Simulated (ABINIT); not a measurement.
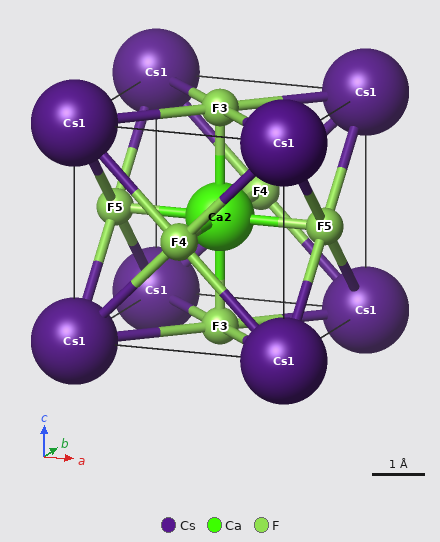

Figure 1. The input geometry (ball-and-stick view of the cell of the calculation, seen slightly off an axis; atoms are numbered from 1 in the order of the input). An atom can appear more than once, as a periodic image.

## Optical-spectrum calculation, with input and output: CsCaF3 (part 1 of 2)

System: CsCaF3 (Pm-3m, 5 atoms in the cell).
Method: Kohn-Sham DFT of a periodic cell, LDA, PseudoDojo NC SR LDA v0.4.1 standard, no spin polarisation (ABINIT 10.8.3).

The structure derives from a Materials Project entry.

### The program's output
```
.Version 10.8.3 of ABINIT
 DATASET    1 : space group Pm -3 m (#221); Bravais cP (primitive cubic)
================================================================================
 Values of the parameters that define the memory need for DATASET  1.
     intxc =       0    ionmov =       0      iscf =       7    lmnmax =       8
     lnmax =       8     mgfft =      50  mpssoang =       4    mqgrid =    3001
     natom =       5  nloc_mem =       1    nspden =       1   nspinor =       1
    nsppol =       1      nsym =      48    n1xccc =    2501    ntypat =       3
    occopt =       1   xclevel =       1
       mpw =        7532          nfft =      125000          nkpt =          20
================================================================================
================================================================================

 DATASET    2 : space group Pm -3 m (#221); Bravais cP (primitive cubic)
================================================================================
 Values of the parameters that define the memory need for DATASET  2.
     intxc =       0    ionmov =       0      iscf =      -2    lmnmax =       8
     lnmax =       8     mgfft =      50  mpssoang =       4    mqgrid =    3001
     natom =       5  nloc_mem =       1    nspden =       1   nspinor =       1
    nsppol =       1      nsym =      48    n1xccc =    2501    ntypat =       3
    occopt =       1   xclevel =       1
       mpw =        7532          nfft =      125000          nkpt =          20
================================================================================
================================================================================

 DATASET    3 : space group Pm -3 m (#221); Bravais cP (primitive cubic)
================================================================================
 Values of the parameters that define the memory need for DATASET  3.
     intxc =       0    ionmov =       0      iscf =       7    lmnmax =       8
     lnmax =       8     mgfft =      50  mpssoang =       4    mqgrid =    3001
     natom =       5  nloc_mem =       1    nspden =       1   nspinor =       1
    nsppol =       1      nsym =      48    n1xccc =    2501    ntypat =       3
    occopt =       1   xclevel =       1
       mpw =        7532          nfft =      125000          nkpt =          20
================================================================================
================================================================================

--------------------------------------------------------------------------------
------------- Echo of variables that govern the present computation ------------
--------------------------------------------------------------------------------
 -outvars: echo values of preprocessed input variables --------
            acell      8.3212010878E+00  8.3212010878E+00  8.3212010878E+00 Bohr
              amu      1.32905430E+02  4.00780000E+01  1.89984032E+01
          chkprim           0
      chksymtnons           0
           diemac      6.00000000E+00
             ecut      4.20000000E+01 Hartree
           ecutsm      5.00000000E-01 Hartree
           getden1          0
           getden2          1
           getden3          0
           getwfk1          0
           getwfk2          0
           getwfk3          2
             iscf1          7
             iscf2         -2
             iscf3          7
              ixc           7
           jdtset        1    2    3
         kptrlatt        8    0    0      0    8    0      0    0    8
          kptrlen      6.65696087E+01
            natom           5
            nband1         20
            nband2         30
            nband3         26
           nbdbuf1          0
           nbdbuf2          4
           nbdbuf3          0
           ndtset           3
            ngfft          50      50      50
             nkpt          20
            nstep1         80
            nstep2        120
            nstep3         80
             nsym          48
           ntypat           3
        optdriver1          0
        optdriver2          0
        optdriver3          8
           prtden1          1
           prtden2          0
           prtden3          1
        prtebands           0
           prteig           0
           prtevk1          0
           prtevk2          0
           prtevk3          1
            prtwf1          0
            prtwf2          1
            prtwf3          1
           shiftk      5.00000000E-01  5.00000000E-01  5.00000000E-01
          spgroup         221
           tolsym      1.00000000E-06
           tolvrs1     1.00000000E-12
           tolvrs2     0.00000000E+00
           tolvrs3     0.00000000E+00
           tolwfr1     0.00000000E+00
           tolwfr2     1.00000000E-12
           tolwfr3     0.00000000E+00
            typat      1  2  3  3  3
         wfk_task1          0
         wfk_task2          0
         wfk_task3          7
           xangst      0.0000000000E+00  0.0000000000E+00  0.0000000000E+00
                       2.2016949900E+00  2.2016949900E+00  2.2016949900E+00
                       2.2016949900E+00  2.2016949900E+00  0.0000000000E+00
                       2.2016949900E+00  0.0000000000E+00  2.2016949900E+00
                       0.0000000000E+00  2.2016949900E+00  2.2016949900E+00
            xcart      0.0000000000E+00  0.0000000000E+00  0.0000000000E+00
                       4.1606005439E+00  4.1606005439E+00  4.1606005439E+00
                       4.1606005439E+00  4.1606005439E+00  0.0000000000E+00
                       4.1606005439E+00  0.0000000000E+00  4.1606005439E+00
                       0.0000000000E+00  4.1606005439E+00  4.1606005439E+00
             xred      0.0000000000E+00  0.0000000000E+00  0.0000000000E+00
                       5.0000000000E-01  5.0000000000E-01  5.0000000000E-01
                       5.0000000000E-01  5.0000000000E-01  0.0000000000E+00
                       5.0000000000E-01  0.0000000000E+00  5.0000000000E-01
                       0.0000000000E+00  5.0000000000E-01  5.0000000000E-01
            znucl       55.00000   20.00000    9.00000

================================================================================

 chkinp: Checking input parameters for consistency, jdtset=   1.

 chkinp: Checking input parameters for consistency, jdtset=   2.

 chkinp: Checking input parameters for consistency, jdtset=   3.

================================================================================
== DATASET  1 ==================================================================

--- !DatasetInfo
iteration_state: {dtset: 1, }
dimensions: {natom: 5, nkpt: 20, mband: 20, nsppol: 1, nspinor: 1, nspden: 1, mpw: 7532, }
cutoff_energies: {ecut:  42.0, pawecutdg:  -1.0, }
electrons: {nelect:   4.00000000E+01, charge:   0.00000000E+00, occopt:   1.00000000E+00, tsmear:   1.00000000E-02, }
meta: {optdriver: 0, ionmov: 0, optcell: 0, iscf: 7, paral_kgb: 0, }
...

 Exchange-correlation functional for the present dataset will be:
  LDA: Perdew-Wang 92 LSD fit to Ceperley-Alder data - ixc=7
  J.P.Perdew and Y.Wang, PRB 45, 13244 (1992)

 Real(R)+Recip(G) space primitive vectors, cartesian coordinates (Bohr,Bohr^-1):
 R(1)=  8.3212011  0.0000000  0.0000000  G(1)=  0.1201750  0.0000000  0.0000000
 R(2)=  0.0000000  8.3212011  0.0000000  G(2)=  0.0000000  0.1201750  0.0000000
 R(3)=  0.0000000  0.0000000  8.3212011  G(3)=  0.0000000  0.0000000  0.1201750
 Unit cell volume ucvol=  5.7617983E+02 bohr^3
 Angles (23,13,12)=  9.00000000E+01  9.00000000E+01  9.00000000E+01 degrees

 getcut: wavevector=  0.0000  0.0000  0.0000  ngfft=  50  50  50
         ecut(hartree)=     42.000   => boxcut(ratio)=   2.05965

--- Pseudopotential description ------------------------------------------------
- pspini: atom type   1  psp file is ./Cs.upf
  55.00000   9.00000  201201                  znucl, zion, pspdat
12 -1012 3 -1 2328                            pspcod,pspxc,lmax,lloc,mmax
     nproj     2     2     2     2

- pspini: atom type   2  psp file is ./Ca.upf
  20.00000  10.00000  180309                  znucl, zion, pspdat
12 -1012 2 -1 1724                            pspcod,pspxc,lmax,lloc,mmax
     nproj     2     2     2     0

- pspini: atom type   3  psp file is ./F.upf
   9.00000   7.00000  201202                  znucl, zion, pspdat
12 -1012 2 -1 824                             pspcod,pspxc,lmax,lloc,mmax
     nproj     2     2     1     0

   1.96155627E+03                                ecore*ucvol(ha*bohr**3)
--------------------------------------------------------------------------------

================================================================================

--- !BeginCycle
iteration_state: {dtset: 1, }
solver: {iscf: 7, nstep: 80, nline: 4, wfoptalg: 0, }
tolerances: {tolvrs: 1.00E-12, }
...

     iter   Etot(hartree)      deltaE(h)  residm     vres2
 ETOT  1  -135.84665784707    -1.358E+02 3.218E-01 4.056E+02
 ETOT  2  -136.23141588628    -3.848E-01 8.124E-04 3.390E+01
 ETOT  3  -136.23057951148     8.364E-04 8.538E-05 4.009E+01
 ETOT  4  -136.23541333102    -4.834E-03 2.926E-04 1.826E+01
 ETOT  5  -136.23909418295    -3.681E-03 3.933E-05 2.512E+00
 ETOT  6  -136.23972196587    -6.278E-04 8.535E-06 5.630E-03
 ETOT  7  -136.23972440206    -2.436E-06 1.413E-07 2.867E-03
 ETOT  8  -136.23972486517    -4.631E-07 1.282E-08 5.847E-04
 ETOT  9  -136.23972498480    -1.196E-07 1.866E-09 5.063E-06
 ETOT 10  -136.23972498615    -1.352E-09 1.719E-11 1.954E-07
 ETOT 11  -136.23972498617    -2.319E-11 1.185E-12 1.602E-08
 ETOT 12  -136.23972498618    -7.702E-12 2.650E-14 4.662E-10
 ETOT 13  -136.23972498618     5.684E-14 4.833E-15 3.221E-11
 ETOT 14  -136.23972498618    -1.336E-12 2.062E-16 1.132E-12
 ETOT 15  -136.23972498616     1.762E-11 3.333E-18 5.382E-14

 At SCF step   15       vres2   =  5.38E-14 < tolvrs=  1.00E-12 =>converged.

 Cartesian components of stress tensor (hartree/bohr^3)
  sigma(1 1)=  9.89700180E-08  sigma(3 2)=  0.00000000E+00
  sigma(2 2)=  9.89700180E-08  sigma(3 1)=  0.00000000E+00
  sigma(3 3)=  9.89700180E-08  sigma(2 1)=  0.00000000E+00

--- !ResultsGS
iteration_state: {dtset: 1, }
comment   : Summary of ground state results
lattice_vectors:
- [  8.3212011,   0.0000000,   0.0000000, ]
- [  0.0000000,   8.3212011,   0.0000000, ]
- [  0.0000000,   0.0000000,   8.3212011, ]
lattice_lengths: [   8.32120,    8.32120,    8.32120, ]
lattice_angles: [ 90.000,  90.000,  90.000, ] # degrees, (23, 13, 12)
lattice_volume:   5.7617983E+02
convergence: {deltae:  1.762E-11, res2:  5.382E-14, residm:  3.333E-18, diffor: null, }
etotal    :  -1.36239725E+02
entropy   :   0.00000000E+00
fermie    :   2.53521204E-02
cartesian_stress_tensor: # hartree/bohr^3
- [  9.89700180E-08,   0.00000000E+00,   0.00000000E+00, ]
- [  0.00000000E+00,   9.89700180E-08,   0.00000000E+00, ]
- [  0.00000000E+00,   0.00000000E+00,   9.89700180E-08, ]
pressure_GPa:  -2.9118E-03
xred      :
- [  0.0000E+00,   0.0000E+00,   0.0000E+00, Cs]
- [  5.0000E-01,   5.0000E-01,   5.0000E-01, Ca]
- [  5.0000E-01,   5.0000E-01,   0.0000E+00,  F]
- [  5.0000E-01,   0.0000E+00,   5.0000E-01,  F]
- [  0.0000E+00,   5.0000E-01,   5.0000E-01,  F]
cartesian_forces: # hartree/bohr
- [ -0.00000000E+00,  -0.00000000E+00,  -0.00000000E+00, ]
- [ -0.00000000E+00,  -0.00000000E+00,  -0.00000000E+00, ]
- [ -0.00000000E+00,  -0.00000000E+00,  -0.00000000E+00, ]
- [ -0.00000000E+00,  -0.00000000E+00,  -0.00000000E+00, ]
- [ -0.00000000E+00,  -0.00000000E+00,  -0.00000000E+00, ]
force_length_stats: {min:   0.00000000E+00, max:   0.00000000E+00, mean:   0.00000000E+00, }
...

 Integrated electronic density in atomic spheres:
 ------------------------------------------------
 Atom  Sphere_radius  Integrated_density
    1        2.00000          4.43927635
    2        2.00000          7.60713965
    3        2.00000          7.01652496
    4        2.00000          7.01652496
    5        2.00000          7.01652496
================================================================================

 ----iterations are completed or convergence reached----
```

The ABINIT run behind this (5 atoms in its input) took 8.8 min of wall time on one thread of Arm Neoverse V2. The host was shared with other jobs.
